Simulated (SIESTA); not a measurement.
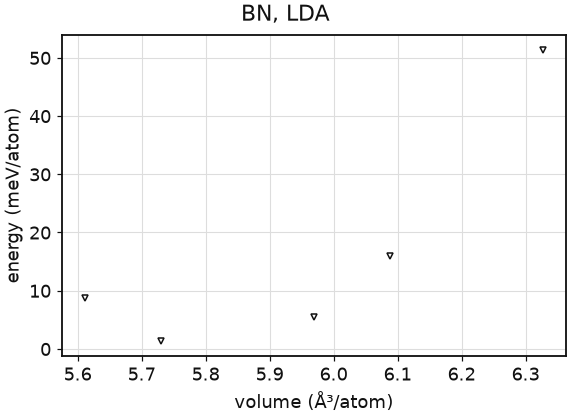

Plotted: energy against volume for BN, space group P6_3mc (No. 186).

Cell as given: a = 2.554 Å, b = 2.554 Å, c = 4.227 Å, α = 90.00°, β = 90.00°, γ = 120.00°; 4 atoms.

Calculation (SIESTA 5.4.2): DFT in numerical atomic orbitals with pseudopotentials, no spin polarisation; energies at scaled volumes of the given cell, shape and fractions fixed, counted from the fit's minimum, third-order Birch-Murnaghan fit. Level: LDA.

- k mesh: 12×12×6
- occupations: Fermi–Dirac
- smearing width: 0.05 eV
- potentials: PseudoDojo 0.4 standard, converted to PSML, two zetas on semicore shells
- program settings: basis DZP, mesh cutoff 800 Ry

The points at volume 5.8497 Å³/atom and 6.2079 Å³/atom are left out of the plot. What values does the calculation give there?

```
volume (Å³/atom)  energy (meV/atom)
          5.8497               0.39
          6.2079              31.42
```

Limits of the calculation: mulliken charges mean little with such far-reaching orbitals; the atomic fractions, and in a volume scan the shape, are frozen while scaling, which makes layered, chain and framework solids too stiff.

Run time: a run of the LDA equation of state behind this (4 atoms in its input) took 28 min of wall time on one thread of Intel Xeon Platinum 8259CL (Skylake/Cascade Lake). The host was shared, so the time is rough.
